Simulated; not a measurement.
A series of calculations on TaN

Part 1: Relaxation

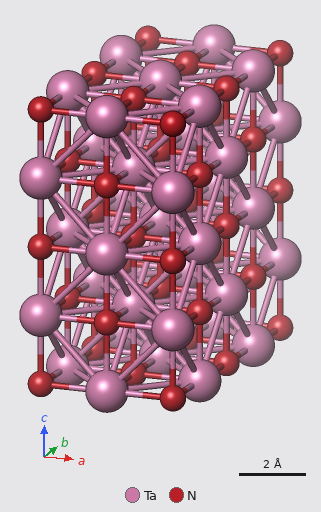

This is the input geometry for a relaxation of crystalline TaN (set up in Fm-3m). A ball-and-stick model of the conventional cell (4 times the calculation's cell), repeated 1 × 2 × 2 with one cell outlined, seen slightly off an axis. Lengths and directions refer to the drawn axes.

Case: relaxed at 9 GPa.

The calculation used DFT LDA, scalar-relativistic, plane waves, PAW.

Input file:
```yaml
crystal:
  lattice:
    - [0.0, 2.1747153532, 2.1747153532]
    - [2.1747153532, 0.0, 2.1747153532]
    - [2.1747153532, 2.1747153532, 0.0]
  atoms:
    - { symbol: Ta, position: [0.5, 0.5, 0.5] }
    - { symbol: "N", position: [0.0, 0.0, 0.0] }
basis:
  ecutwfc: 420
kpoints:
  mp_grid: { grid: [16, 16, 16] }
hamiltonian:
  xc: lda
scf:
  occupations: { method: fermi_dirac, width: 0.15 }
output:
  forces: true
  stress: true
  eigenvalues: true
relax:
  adjacent_minimum: "off"
  f_tol: 0.001
  max_steps: 60
  cell: { stress_tol: 0.02, p_target: 9.0 }
```

Run as
```bash
dft run input.yaml --threads 1 --pin off --max-ram 3072MiB --backend cpu --events-out ev --progress --plain --runs-dir out
```

What does the optimiser find from here?

Over 4 accepted moves (6 points after the start) the energy rises by 12.8 meV per cell of the calculation. With the target pressure of 9 GPa, the enthalpy E + pV changes by −13.3 meV per cell of the calculation. All forces vanish by symmetry, so only the cell relaxes. Pressure: 0.00 GPa at the start and 9.00 GPa at the end. The SCF was repeated twice at an unchanged geometry on a basis and grid sized afresh for the cell, which shifted the energy by 1.7 meV per cell of the calculation at most. No atom moves by more than 0.005 Å relative to the cell. Cell: a = b = c 4.349 → 4.316 Å (−0.8 %). Volume −2.3 %. Some distances before and after: Ta1–Ta1 3.076 → 3.052 Å, Ta1–N2 2.175 → 2.158 Å. The space group stays Fm-3m (No. 225). Cost: 13 s on 1 thread of Intel(R) Xeon(R) 6975P-C (Granite Rapids) (shared host), peak memory 0.4 GiB.

Step by step:

```
step  E − E(0), meV/atom  pressure, GPa  volume, Å³/atom                      note
   0                0.00           0.00           10.285                          
   1               12.33          13.51            9.950                          
   2                5.18           8.84           10.060                          
   3                5.37           9.00           10.056                          
   4                6.21           8.87           10.056  same geometry, new basis
   5                6.38           9.00           10.053                          
   6                6.39           9.00           10.053  same geometry, new basis
```

Part 2: Relaxation

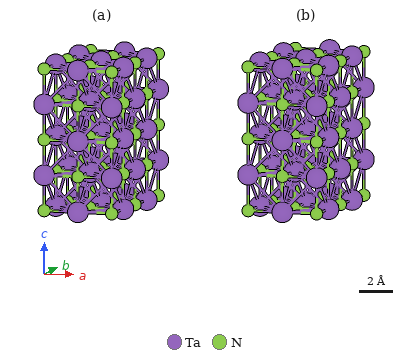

The structure of solid TaN (set up in Fm-3m) (coarse preliminary run) before (left) and after (right) a relaxation, at one scale.

Style: ball-and-stick. Shown: the conventional cell (4 times the calculation's cell), repeated 1 × 2 × 2 with one cell outlined, slightly off an axis. Lengths and directions refer to the drawn axes.

Computed with DFT PBE, scalar-relativistic, plane waves, PAW. Set-up: plane-wave cutoff 420 eV; k-point mesh 8 × 8 × 8; occupations gaussian; smearing width 0.1 eV; no spin polarisation; cell and atoms relaxed; force threshold 0.05 eV/Å; at most 80 steps.

### Describe what moved and what it gained.

The atoms keep their places relative to the cell (all moves are under 0.005 Å). Cell: a = b = c 4.358 → 4.418 Å (+1.4 %). Volume +4.2 %. Near-neighbour distances that change, for instance: Ta–Ta 3.082 → 3.124 Å, N–Ta 2.179 → 2.209 Å. The space group stays Fm-3m (No. 225). After 2 accepted moves (3 points after the start) the energy has fallen by 19.2 meV per atom. All forces vanish by symmetry, so only the cell relaxes. Pressure: 14.74 GPa at the start and −0.06 GPa at the end. The SCF was repeated once at an unchanged geometry on a basis and grid sized afresh for the cell, which shifted the energy by 1.8 meV per atom at most. Cost: 4 s on 1 thread of Intel(R) Xeon(R) Platinum 8259CL CPU @ 2.50GHz (Skylake/Cascade Lake), with other jobs on the host, peak memory 0.35 GiB.

Part 3: A change

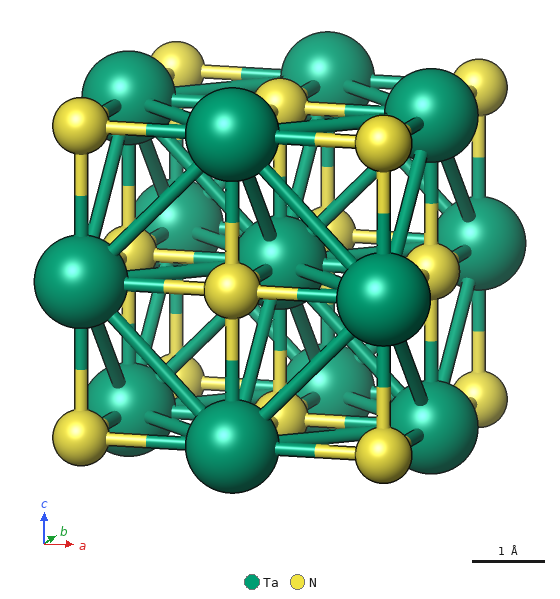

This is crystalline TaN (set up in Fm-3m). A ball-and-stick model of the conventional cell (4 times the calculation's cell), seen slightly off an axis. Lengths and directions refer to the drawn axes.

All numbers below come from DFT PBE, scalar-relativistic, plane waves, PAW. Set-up: plane-wave cutoff 420 eV; occupations gaussian; smearing width 0.1 eV; no spin polarisation. The k-mesh is chosen for each cell (16×16×16, 18×18×18).

Change: The crystal is put under a hydrostatic pressure of 90 GPa. Cell and atoms are relaxed at that pressure.

Q: What does the calculation give for the changed structure?

A: The drawn cell changes as follows: a = b = c 4.417 → 4.156 Å (−5.9 %); the volume changes by −16.7 %. The atoms keep their places relative to the cell (all moves are under 0.005 Å). Some distances before and after: Ta–Ta 3.123 → 2.939 Å, N–Ta 2.209 → 2.078 Å. The space group stays Fm-3m (No. 225). Energy change: +427 meV per atom. (The two runs use different k-meshes.) The pressure goes from 0.0 to 90.0 GPa.

The changed structure in the same view:

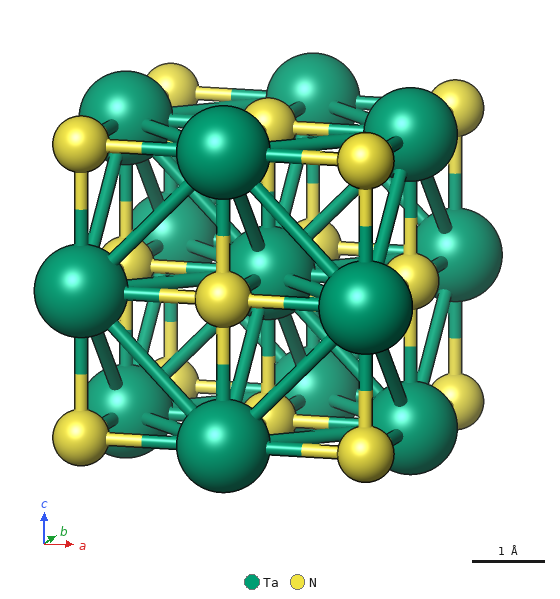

Part 4: Series

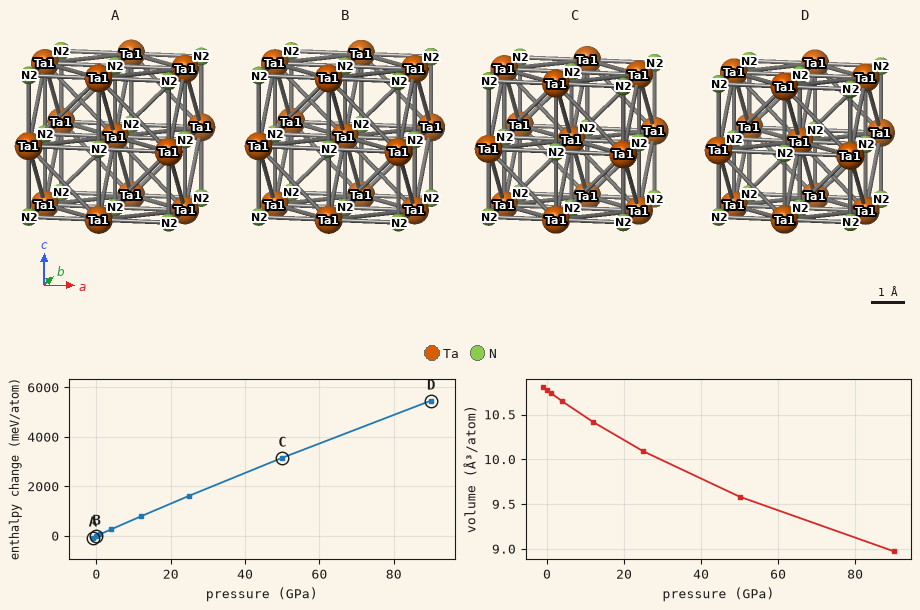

Members of a series of calculations on crystalline TaN (set up in Fm-3m), marked on the first curve. A ball-and-stick model of the conventional cell (4 times the calculation's cell), seen slightly off an axis. Lengths and directions refer to the drawn axes.

All numbers below come from DFT PBE, scalar-relativistic, plane waves, PAW. Set-up: plane-wave cutoff 420 eV; occupations gaussian; smearing width 0.1 eV; no spin polarisation. The k-mesh is chosen for each cell (16×16×16, 18×18×18).

Describe the series.

The structure is relaxed at several pressures. A (pressure −1.0 GPa): enthalpy change −67.3 meV/atom, volume 10.81 Å³ per atom. B (pressure 0.0 GPa): enthalpy change 0.0 meV/atom, volume 10.77 Å³ per atom. C (pressure 50.0 GPa): enthalpy change 3158 meV/atom, volume 9.58 Å³ per atom. D (pressure 90.0 GPa): enthalpy change 5467 meV/atom, volume 8.97 Å³ per atom. The rest compares A with D. The drawn cell changes as follows: a = b = c 4.422 → 4.156 Å (−6.0 %); the volume changes by −17.0 %. Among the bonded contacts that change: Ta–Ta 3.127 → 2.939 Å, N–Ta 2.211 → 2.078 Å.
